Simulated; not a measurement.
Input file:

```
crystal:
  lattice:
    - [3.0050700803, 3.0050700803, 0.0]
    - [-3.0050700803, 3.0050700803, 0.0]
    - [0.0, 0.0, 6.0101401606]
  atoms:
    - { symbol: Al, position: [0.0, 0.5, 0.75] }
    - { symbol: Al, position: [0.5, 0.0, 0.75] }
    - { symbol: Al, position: [0.5, 0.0, 0.25] }
    - { symbol: Al, position: [0.0, 0.5, 0.25] }
    - { symbol: Au, position: [0.0, 0.0, 0.0] }
    - { symbol: Au, position: [0.5, 0.5, 0.5] }
basis:
  ecutwfc: 500
kpoints:
  mp_grid: { grid: [8, 8, 6] }
hamiltonian:
  xc: r2scan
scf:
  occupations: { method: gaussian, width: 0.1 }
output:
  forces: true
  stress: true
  eigenvalues: true
  write_density: true
  write_potential: true
  elf: true
  volumetric_format: npy
```

Launched as:

```sh
dft run input.yaml --threads 1 --pin off --max-ram 1331MiB --backend cpu --events-out ev --progress --plain --runs-dir out
```

Below, planes, directions and counts refer to the conventional cell (a = 6.01 Å, b = 6.01 Å, c = 6.01 Å, α = 90.00°, β = 90.00°, γ = 90.00°).

Space group Fm-3m; a cell that goes back to a database of computed crystals (as listed there, or changed since), not necessarily the ambient phase.

Method: DFT r2SCAN, scalar-relativistic, plane waves, PAW.

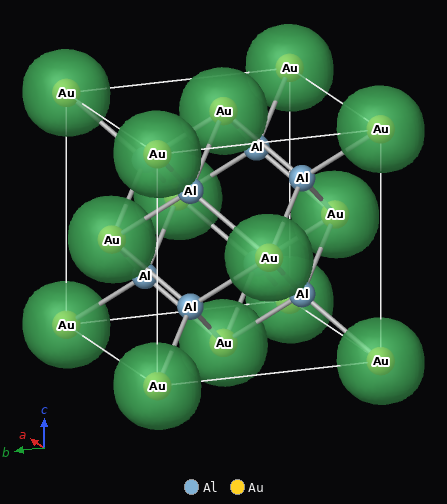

Al2Au. Isosurface of the valence charge density (pseudo) at 0.6 e/Å³ (green), seen at an oblique angle. Sticks mark near contacts.

The density is the valence pseudo-density of a PAW calculation; it isn't the true density close to the nuclei.

Question: How is the density connected at this value?

Answer: At this value the density breaks into separate islands; it holds about 65 % of the electrons treated as valence (semicore included). It bridges none of the near contacts. It is pinched off along the sampled Al–Au (2.60 Å) contacts. On the grid the lowest density along these lines, outside the cores, is 0.28 e/Å³ (Al–Au, 2.60 Å).

Timing: the r2SCAN single point behind this (6 atoms in its input) took 70 s of wall time on one thread (processor not recorded). The program was a development build.
